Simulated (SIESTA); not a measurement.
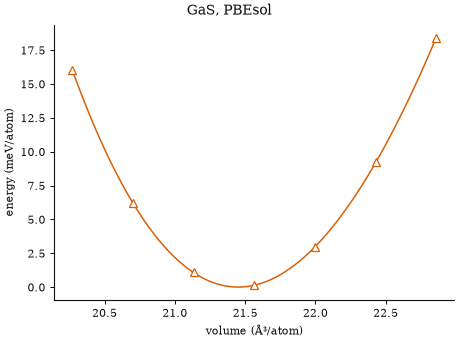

Plotted: energy against volume for GaS, space group P6_3/mmc (No. 194).

Structure:
```
CELL_PARAMETERS angstrom
3.58500 0.00000 0.00000
-1.79250 3.10470 0.00000
0.00000 0.00000 15.50000
ATOMIC_POSITIONS crystal
Ga 0.66667 0.33333 0.83000
Ga 0.33333 0.66667 0.33000
Ga 0.66667 0.33333 0.67000
Ga 0.33333 0.66667 0.17000
S 0.66667 0.33333 0.40000
S 0.33333 0.66667 0.90000
S 0.66667 0.33333 0.10000
S 0.33333 0.66667 0.60000
```

Computed with SIESTA 5.4.2: DFT in numerical atomic orbitals with pseudopotentials, no spin polarisation; energies at scaled volumes of the given cell, shape and fractions fixed, counted from the fit's minimum, third-order Birch-Murnaghan fit. Level: PBEsol.

- k mesh: 7×7×2
- occupations: Fermi–Dirac
- smearing width: 0.05 eV
- potentials: PseudoDojo 0.4 standard, converted to PSML, two zetas on semicore shells
- program settings: basis DZP, mesh cutoff 800 Ry

This calculation gives: equilibrium volume 21.45 Å³/atom and bulk modulus 71.5 GPa.

Now the level changes from PBEsol to PBE. The second calculation uses k mesh 9×9×2. Predict the effect.

The equilibrium volume rises from 21.45 to 22.36 Å³/atom (+4.2 %) and the bulk modulus falls from 71.5 to 64.1 GPa (−10 %).

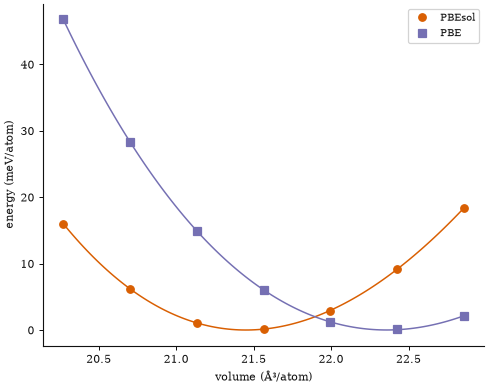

The two results together.

For both, limits of the calculation: mulliken charges of long orbitals; the atomic fractions, and in a volume scan the shape, are frozen while scaling, which makes layered, chain and framework solids too stiff.

V0 and the bulk modulus come from third-order Birch–Murnaghan fits.

Wall times with 8 atoms in the input: PBEsol single point (7 runs), 3.2 to 3.8 min each; PBE single point (7 runs), 3.8 to 4.4 min each; PBEsol equation of state, 25 min; PBE equation of state, 29 min. They ran on one thread of Arm Neoverse V1 or Arm Neoverse V2. Each time covers all that its run computed. The hosts were shared with other jobs.
